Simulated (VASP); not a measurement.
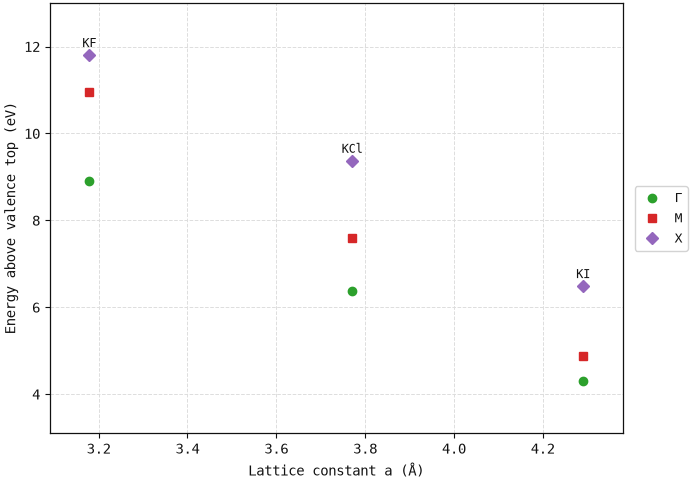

Lowest conduction level at each named k point, counted from the valence-band top at M, for three CsCl-type crystals against the lattice constant, each in its database cell. All by VASP with HSE06, without spin-orbit coupling, no moments; potentials: VASP PAW PBE potentials, release 64 (K_sv, F) (KF); VASP PAW PBE potentials, release 64 (K_sv, Cl) (KCl); VASP PAW PBE potentials, release 64 (K_sv, I) (KI).

How does the value at Γ change from F to I?

Answer. KF 8.90, KCl 6.37 and KI 4.30 eV: it falls at each step to the heavier element.

With the valence top at M, which of these have their lowest conduction level there too?

Answer. Not one of them; KF has it at Γ, KCl has it at Γ and KI has it at Γ.

```
compound  a (Å)  k mesh  Γ (eV)  M (eV)  X (eV)
      KF  3.179   4×4×4    8.90   10.94   11.80
     KCl  3.771   4×4×4    6.37    7.60    9.36
      KI  4.291   4×4×4    4.30    4.88    6.48
```

The PAW data sets were made with another functional. KCl and KI: the k mesh is thin for exact exchange. KF: the k mesh is coarse, so the values aren't converged, least of all with exact exchange. The usual form of KF is rocksalt. The cell was built from a pattern and not relaxed, so its bond lengths can be off. The usual form of KCl is rocksalt. The cell was derived from a database entry in an earlier step, so it needn't be the measured one. KI: spin-orbit coupling is left out, which matters for I. The usual form of KI is rocksalt. The cells aren't all at rest for this functional, so they lie at different pressures.

Timing: 3 timed runs behind this (HSE06 single point; inputs of 2 atoms) took 1.8 to 3.8 min of wall time each, on one MPI rank of Intel Xeon 6975P-C (Granite Rapids) or Intel Xeon Platinum 8488C (Sapphire Rapids). Launch command: `mpirun -np 1 vasp_std > vasp.out`. The hosts were shared with other jobs, which can slow a run.
